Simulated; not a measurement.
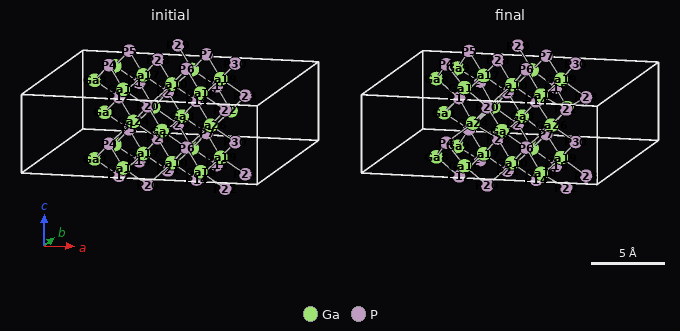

The structure of a wire of composition GaP before (left) and after (right) a relaxation, at one scale.

A ball-and-stick model of the cell of the calculation, with the vacuum cut short (origin shifted), seen slightly off an axis.

Case: wire along [0 0 1], 30 atoms a period.

All numbers below come from DFT PBE, scalar-relativistic, plane waves, PAW. (plane-wave cutoff 420 eV; k-point mesh 1 × 1 × 6; occupations gaussian; smearing width 0.05 eV; collinear spin; cell relaxed at fixed a, b, alpha, beta, gamma; force threshold 0.02 eV/Å; at most 45 steps)

### What changed between the two?

The run was cut off at its time limit before it had confirmed the relaxation, so the last structure need not be the relaxed one. The energy falls by 2.059 eV per cell of the calculation in 2 geometry steps. Largest force component: 1.5 eV/Å at the start, 0.87 eV/Å at the end. A Ga atom moves most relative to the centre of the atoms: 0.40 Å. By element the largest moves are Ga 0.40 Å, P 0.24 Å. Along the periodic axis the drawn cell goes c 5.505 → 5.483 Å (−0.4 %). Some distances before and after: Ga–P 2.384 → 2.233 Å, Ga–P 2.384 → 2.322 Å, Ga–P 2.384 → 2.441 Å, Ga–P 2.384 → 2.349 Å. Bond angles that change, for instance: P–Ga–P 109.5° → 124.6°, Ga–P–Ga 109.5° → 97.9°, Ga–P–Ga 109.5° → 98.6°. The program noted that the starting moments weren't kept. Cost: 41 min on 4 threads of Intel(R) Xeon(R) Processor @ 2.70GHz, with other jobs on the host, peak memory 8.5 GiB.
